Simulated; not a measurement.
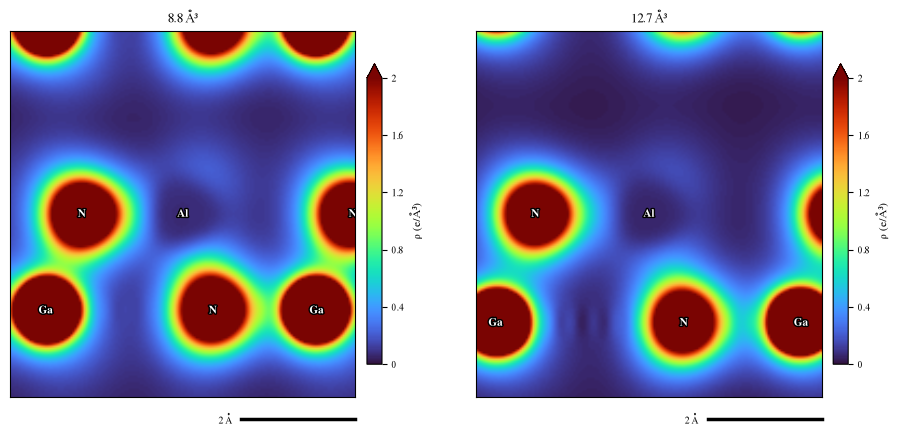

AlGaN2. The valence electron density of cells scaled evenly to different volumes (given per atom above each panel), on the (110) plane of each (indices in the axes of the cell below), at one length scale and on one colour scale.

A structure from a database of computed crystals, not necessarily the ambient phase.

The calculation used an electronic-structure code, DFT LDA, scalar-relativistic, plane waves, PAW.

The density is the valence pseudo-density of a PAW calculation; it isn't the true density close to the nuclei.

The largest cell:

```cif
data_structure
_symmetry_space_group_name_H-M 'P 1'
_symmetry_Int_Tables_number 1
_cell_length_a 3.3066
_cell_length_b 3.3066
_cell_length_c 5.3552
_cell_angle_alpha 90.000
_cell_angle_beta 90.000
_cell_angle_gamma 120.000
_cell_volume 50.71
loop_
_atom_site_label
_atom_site_type_symbol
_atom_site_fract_x
_atom_site_fract_y
_atom_site_fract_z
_atom_site_occupancy
Al1 Al 0.00000 0.00000 0.99882 1
Ga1 Ga 0.66667 0.33333 0.49796 1
N1 N 0.66667 0.33333 0.11290 1
N2 N 0.00000 0.00000 0.62673 1
```

| volume (Å³/atom) | Al–N contact in the plane (Å) | ρ at its midpoint (e/Å³) | pressure (GPa) | gap on the mesh (eV) | 
| --- | --- | --- | --- | --- |
| 8.84 | 1.769 | 0.850 | 56.1 | 4.45 | 
| 11.97 | 1.957 | ? | ? | ? | 
| 12.68 | 1.993 | 0.588 | −25.1 | 1.83 | 

Question: What values belong in the row with question marks?

Answer: Over the known rows ln ρ falls by 1.65 per Å of Al–N distance (the line through the two), which gives 0.624 e/Å³ at 1.957 Å; the calculation gives 0.623 e/Å³. For the pressure, a straight line in volume between the neighbouring rows gives −10.1 GPa; the calculation gives −19.1, lower because pressure rises ever faster on compression. For the gap on the mesh, a straight line in volume between the neighbouring rows gives 2.31 eV; the calculation gives 2.23.

Run times: 3 timed runs behind this (LDA relaxation; inputs of 4 atoms) took 18 to 27 s of wall time each, on one thread of virtual AMD Turin (Zen 5). Launch command: `dft run input.yaml --threads 1 --pin off --max-ram 2560MiB --backend cpu --events-out ev --progress --plain --runs-dir out`. The hosts were shared, and the program was a development build.
